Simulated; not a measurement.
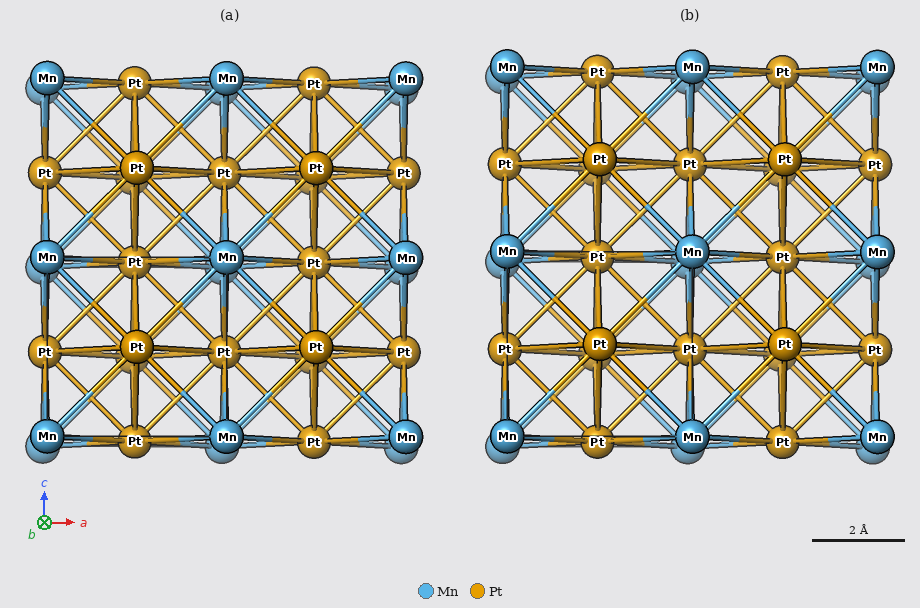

Left: a crystal of MnPt3 (set up in Pm-3m). Right: the same structure after one change, at the same scale. A ball-and-stick model of the cell of the calculation, repeated 2 × 1 × 2 with one cell outlined, seen from a free direction.

Level of theory: DFT PBE, scalar-relativistic, plane waves, PAW. Set-up: plane-wave cutoff 420 eV; k-point mesh 12 × 12 × 12; occupations gaussian; smearing width 0.1 eV; collinear spin.

### Which change leads from the left to the right?

All lengths are scaled by +3.2 % (volume +10.0 %), the atoms keeping their fractional coordinates. No relaxation follows.

### How do the computed properties respond?

Among the bonded contacts that change: Mn–Pt 2.777 → 2.866 Å, Pt–Pt 2.777 → 2.866 Å. The space group stays Pm-3m (No. 221). The energy rises by 83.9 meV per atom. Pressure: 0.0 GPa before, −15.8 GPa after. All forces vanish by symmetry. The absolute magnetisation per cell goes from 4.49 to 4.65 μB (net moment 4.23 and 4.37 μB).

Wall time of the runs with 4 atoms in the input: PBE single point, 17 s on one thread of AMD EPYC 9R45 (Zen 5); PBE cell relaxation, 3 min on one thread of Arm Neoverse V1. This isn't a like-for-like benchmark. The hosts were shared, and the program was a development build.
